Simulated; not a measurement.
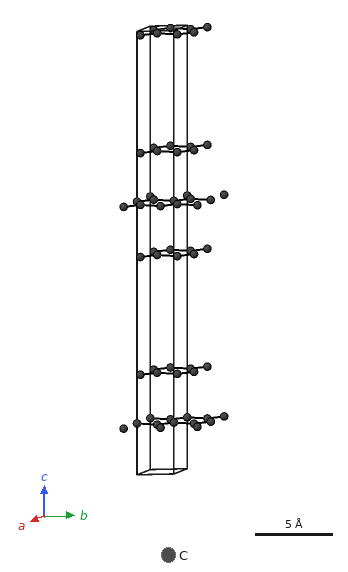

Starting structure of crystalline C (set up in P6_3mc). The picture is a ball-and-stick view of the cell of the calculation, repeated 2 × 2 × 1 with one cell outlined, seen slightly off an axis.

Method: DFT PBE, scalar-relativistic, plane waves, PAW.

Input
```yaml
crystal:
  lattice:
    - [2.4562499605, 0.0, 0.0]
    - [-1.2281249803, 2.1271748638, 0.0]
    - [0.0, 0.0, 29.4918787]
  atoms:
    - { symbol: C, position: [0.66666667, 0.33333333, 0.9983718] }
    - { symbol: C, position: [0.66666667, 0.33333333, 0.49837191] }
    - { symbol: C, position: [0.66666667, 0.33333333, 0.73278795] }
    - { symbol: C, position: [0.66666667, 0.33333333, 0.23279033] }
    - { symbol: C, position: [0.0, 0.0, 0.61583799] }
    - { symbol: C, position: [0.33333333, 0.66666667, 0.23278795] }
    - { symbol: C, position: [0.0, 0.0, 0.11583799] }
    - { symbol: C, position: [0.66666667, 0.33333333, 0.61584001] }
    - { symbol: C, position: [0.33333333, 0.66666667, 0.73279033] }
    - { symbol: C, position: [0.33333333, 0.66666667, 0.11584001] }
    - { symbol: C, position: [0.33333333, 0.66666667, 0.4983718] }
    - { symbol: C, position: [0.33333333, 0.66666667, 0.99837191] }
basis:
  ecutwfc: 420
kpoints:
  mp_grid: { grid: [18, 18, 2] }
hamiltonian:
  xc: pbe
scf:
  occupations: { method: gaussian, width: 0.1 }
output:
  forces: true
  stress: true
  eigenvalues: true
  write_density: true
  write_potential: true
  elf: true
  volumetric_format: npy
relax:
  adjacent_minimum: "off"
  f_tol: 0.005
  max_steps: 80
  cell: { stress_tol: 0.05 }
```

Run as
```bash
dft run input.yaml --threads 4 --pin off --max-ram 12288MiB --backend cpu --events-out ev --progress --plain --runs-dir out
```

### What does the optimiser find from here?

Over 8 accepted moves (9 points after the start) the energy falls by 93.2 meV per cell of the calculation. Largest force component: 0.046 eV/Å at the start, 0.00068 eV/Å at the end. Pressure: 2.69 GPa at the start and −0.02 GPa at the end. The SCF was repeated once at an unchanged geometry on a basis and grid sized afresh for the cell, which shifted the energy by 3.3 meV per cell of the calculation at most. The largest moves relative to the cell, 1.02 Å, are those of 8 atoms (C1, C2, C3, C4 and others). C3 goes along +c. The volume changes by −0.9 %, with a = b 2.456 → 2.467 Å (+0.4 %), c 29.492 → 28.994 Å (−1.7 %). Some distances before and after: C1–C12 1.418 → 1.424 Å. Within 0.06 Å the space group is P6_3/mmc at the start and P6_3/mmc at the end; at a tighter tolerance small leftover displacements or strains of the cell lower it. The run took 2.3 min on 4 threads of Intel(R) Xeon(R) Platinum 8259CL CPU @ 2.50GHz (Skylake/Cascade Lake), with other jobs on the host, peak memory 0.78 GiB.

After the run, drawn alike:

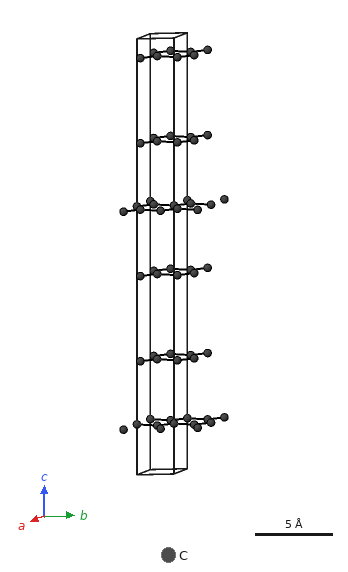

Limits of the set-up: layers or molecules are held without a dispersion correction, so any spacing between them is unreliable.
